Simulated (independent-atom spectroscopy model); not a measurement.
# Li2PdO2: spectra and optical constants from atomic data

Aim: from the formula and density of Li2PdO2, work out its fluorescence spectrum, its core-loss edges, its attenuation of X-rays and its electron mean free paths.

Program: independent-atom spectroscopy model, version 2. Model: independent atoms, textbook formulas over atomic cross sections; no chemical shifts or fine structure; level and line energies, yields and scattering factors come from tables. All values are calculated, but those marked as tabulated.

## 1. Composition and density

| Quantity | Value |
| --- | --- |
| formula | Li2PdO2 |
| density | 4.859 g/cm³ (from a deposited cell) |
| molar mass | 152.30 g/mol |
| atoms per volume | 96.1 per nm³ |

| element | atoms (%) | mass (%) |
| --- | --- | --- |
| Li | 40.0 | 9.1 |
| Pd | 20.0 | 69.9 |
| O | 40.0 | 21.0 |

## 2. Fluorescence lines

Model: primary fluorescence of a thick sample under monochromatic X-rays (Sherman equation, cascade cross sections of xraylib); no secondary enhancement or detector response; lines over 1 keV and 0.3 percent, close pairs merged; depth is the 1/e depth of the way in and out.

Given to the script:

```json
{
  "elements": ["Li", "Pd", "O"],
  "counts": [2, 1, 2],
  "density": 4.859,
  "photon_energy": 30.0,
  "incidence_angle": 45,
  "take_off_angle": 45
}
```

Units: density in g/cm³, photon_energy in keV, incidence_angle in degrees, take_off_angle in degrees.

The script writes no log. Its result record:

```text
status: converged
line_element: ["Pd", "Pd", "Pd", "Pd", "Pd"]
line_name: ["La1+2", "Ka2", "Ka1", "Kb1+3", "Kb2"]
line_energy [keV]: [2.8381, 21.02, 21.177, 23.809, 24.299]
line_intensity [% of strongest]: [0.57278, 52.559, 100.0, 29.372, 4.9974]
line_depth [um]: [3.1791, 41.709, 41.962, 45.644, 46.224]
```

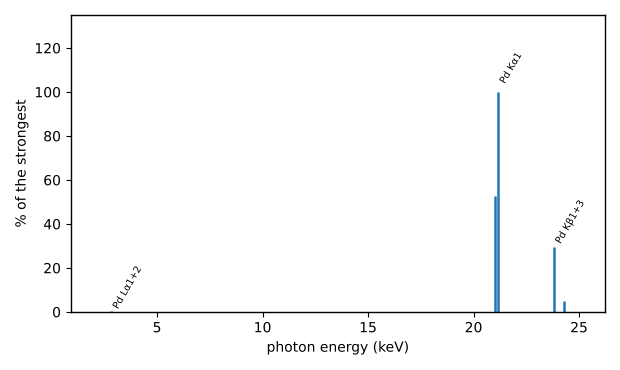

Stick spectrum (XRF); heights are relative areas.

## 3. Core-loss edges

Model: core-loss signal of a thin specimen = atoms x partial cross section (first Born, Dirac-Hartree-Slater continuum), each subshell from its own tabulated edge; single scattering, no white lines; K, p, d and f edges from 35 to 3200 eV, the lower partner alone where a pair is split widely.

Given to the script:

```json
{
  "elements": ["Li", "Pd", "O"],
  "counts": [2, 1, 2],
  "density": 4.859,
  "beam_energy": 80,
  "collection_angle": 10,
  "window": 100
}
```

Units: density in g/cm³, beam_energy in keV, collection_angle in mrad, window in eV.

The script writes no log. Its result record:

```text
status: converged
edge_element: ["Pd", "Li", "Pd", "O", "Pd"]
edge_name: ["N23", "K", "M45", "K", "M23"]
edge_energy [eV]: [50.9, 54.7, 335.2, 532.0, 532.3]
edge_cross_section [b]: [89727.0, 97157.0, 15007.0, 1394.5, 1691.0]
edge_signal [% of strongest]: [46.177, 100.0, 7.7233, 1.4353, 0.87027]
```

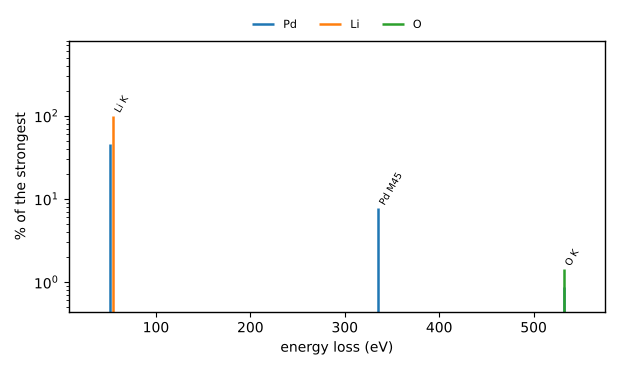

Stick spectrum (EELS); heights are relative areas.

## 4. How far X-rays get

Model: mass attenuation by the mixture rule over the Elam, Ravel and Sieber tables (photoabsorption, coherent and incoherent scattering); narrow-beam half-value layer.

Given to the script:

```json
{
  "elements": ["Li", "Pd", "O"],
  "counts": [2, 1, 2],
  "density": 4.859,
  "photon_energy": [4.59, 5, 8.048, 10, 13.3, 37.4, 40, 59.54, 122.1, 300]
}
```

Units: density in g/cm³, photon_energy in keV.

The script writes no log. Its result record:

```text
status: converged
mass_attenuation [cm^2/g]: [615.05, 493.33, 141.15, 78.856, 36.427, 13.576, 11.341, 3.9051, 0.62234, 0.13613]
half_value_layer [mm]: [0.0023193, 0.0028916, 0.010107, 0.01809, 0.039161, 0.10507, 0.12578, 0.36529, 2.2922, 10.479]
photo_share [%]: [99.433, 99.334, 98.393, 97.62, 96.065, 96.681, 96.296, 92.753, 73.777, 25.299]
coherent_share [%]: [0.55867, 0.65579, 1.5546, 2.2742, 3.673, 2.3986, 2.5933, 3.9687, 7.1144, 6.1166]
incoherent_share [%]: [0.0078655, 0.010554, 0.052314, 0.10603, 0.26197, 0.92088, 1.1102, 3.2788, 19.109, 68.585]
```

With the share that passes 1 mm:

```csv
energy (keV),μ/ρ (cm²/g),μ (1/cm),half-value layer (mm),through 1 mm
4.590,615,2990,0.00232,< 1e-13
5.000,493,2400,0.00289,< 1e-13
8.048,141,686,0.0101,< 1e-13
10.00,78.9,383,0.0181,< 1e-13
13.30,36.4,177,0.0392,2.1e-08
37.40,13.6,66.0,0.105,0.0014
40.00,11.3,55.1,0.126,0.0040
59.54,3.91,19.0,0.365,0.15
122.1,0.622,3.02,2.29,0.74
300.0,0.136,0.661,10.5,0.94
```

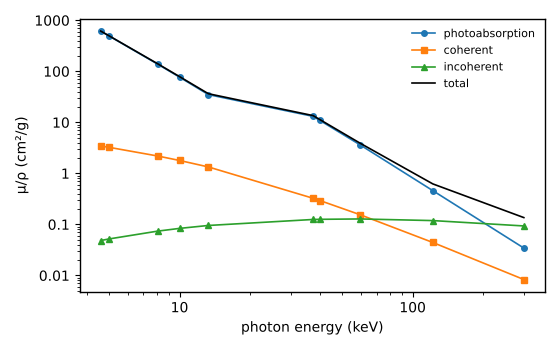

Mass attenuation by process at the energies asked; the lines only join the points, and edges between them don't show.

## 5. How far electrons travel

Model: electron mean free paths: inelastic by TPP-2M with the stated gap parameter, elastic and transport from Dirac partial-wave cross sections of free atoms, attenuation length as the inelastic path times 1 - 0.738 albedo.

Given to the script:

```json
{
  "elements": ["Li", "Pd", "O"],
  "counts": [2, 1, 2],
  "density": 4.859,
  "electron_energy": [100.0, 127.0, 200.0, 300.0, 500.0, 700.0, 3000.0, 5810.0],
  "valence_electrons": 24,
  "tpp_gap_parameter": 0.0
}
```

Units: density in g/cm³, electron_energy in eV, tpp_gap_parameter in eV.

The script writes no log. Its result record:

```text
status: converged
inelastic [nm]: [0.51664, 0.5535, 0.67432, 0.84787, 1.1842, 1.504, 4.6676, 8.0613]
elastic [nm]: [0.29954, 0.35757, 0.4999, 0.65678, 0.91397, 1.1295, 2.8699, 4.4969]
transport [nm]: [0.76228, 0.96955, 1.4943, 2.1267, 3.5238, 5.13, 34.952, 93.465]
albedo: [0.40396, 0.36342, 0.31094, 0.28504, 0.25154, 0.22671, 0.11781, 0.079401]
attenuation_length [nm]: [0.36262, 0.40505, 0.51958, 0.66951, 0.96441, 1.2524, 4.2618, 7.5889]
plasmon_energy [eV]: 25.203
```

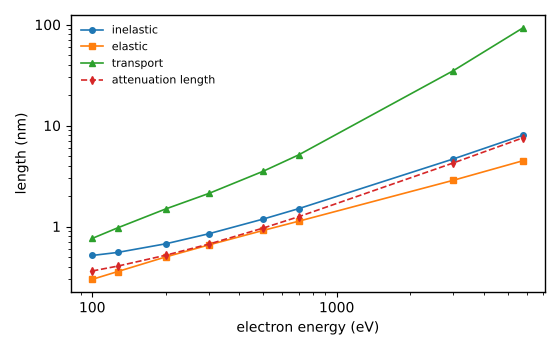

Mean free paths and the attenuation length against electron energy.

## 6. What came out

```
                               quantity                value
            strongest fluorescence line    Pd Kα1, 21.18 keV
                     depth of that line              42.0 μm
                    strongest loss edge       Li K, 54.70 eV
half-value layer at 4.590 and 300.0 keV  0.00232 and 10.5 mm
             inelastic path at 700.0 eV              1.50 nm
               attenuation length there              1.25 nm
           free-electron plasmon energy              25.2 eV
```

The strongest feature of the fluorescence is Pd Kα1 at 21.18 keV. With 20 % of the atoms, Pd carries 100 % of the listed signal. Li and O show nothing within the model's range and threshold. In the loss spectrum the strongest is Li K at 54.70 eV; Li gives 64 % of the summed signal with 40 % of the atoms. Pd N23 and Li K lie only 3.8 eV apart and may overlap. Absorption leads at 122.1 keV and Compton scattering from 300.0 keV on. Three attenuation lengths at 700.0 eV make 3.8 nm, the depth that gives 95 % of the signal at normal exit. Above that the inelastic path grows about as energy to the power 0.79. With the gap parameter at zero the paths are too short if the compound is an insulator. Independent atoms give no chemical shifts, near-edge structure or detector effects.
